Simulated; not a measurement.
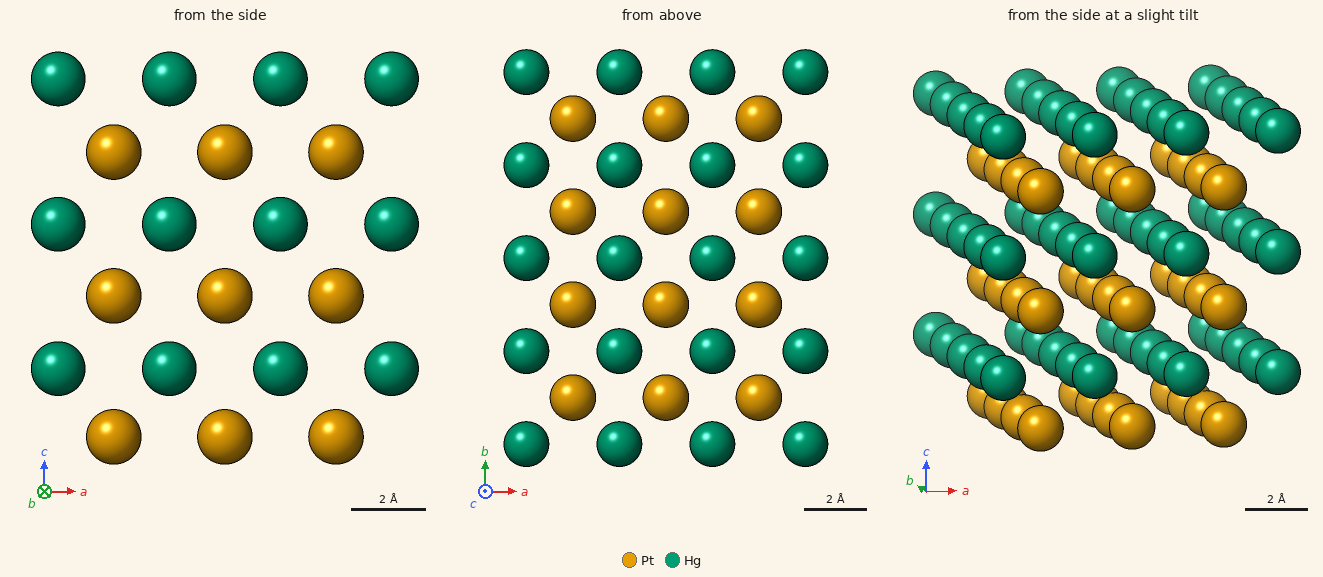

A spheres-only picture of a periodic slab, seen from the side, from above and from the side at a slight tilt. The surface normal points up in side views; the vacuum is left out. 3×4 cells are drawn in the plane, with atoms at the edges repeated.

The cell holds 3 Hg, 3 Pt. The slab was cut from bulk HgPt (P4/mmm).

Q: Which elements lie outermost on each side?

A: The top face ends in Hg, the bottom face in Pt. The faces differ, so the slab can carry a dipole.

Q: What is the thickness of the slab?

A: About 10 Å from the lowest to the highest atom.

Q: What is the order of the atomic planes, starting from the top?

A: Six planes: Hg / Pt / Hg / Pt / Hg / Pt.

Q: Which (hkl) is this?

A: (0 0 1).

Setup: unnamed code, DFT PBE, scalar-relativistic, plane waves, PAW; an energy cutoff of 420 eV, an 11×11×1 mesh of k-points, Gaussian smearing of 0.1 eV, no spin polarisation.

Q: Estimate the work function for the two faces.

A: 4.38 eV at the top and 5.60 eV at the bottom.

The initial geometry was a structure based on an entry of the Crystallography Open Database, from which, or from its relaxed cell, a slab was cut. The atoms were relaxed in a fixed cell with DFT PBE, scalar-relativistic, plane waves, PAW.

The PBE relaxation behind this (6 atoms in its input) took 1.7 min (wall time) on 2 threads of Arm Neoverse V1, with a peak memory of 0.64 GiB. Launch command: `dft run input.yaml --threads 2 --pin off --max-ram 5632MiB --backend cpu --events-out ev --progress --plain --runs-dir out`. The host was shared, so the time is rough. The program was a development build.
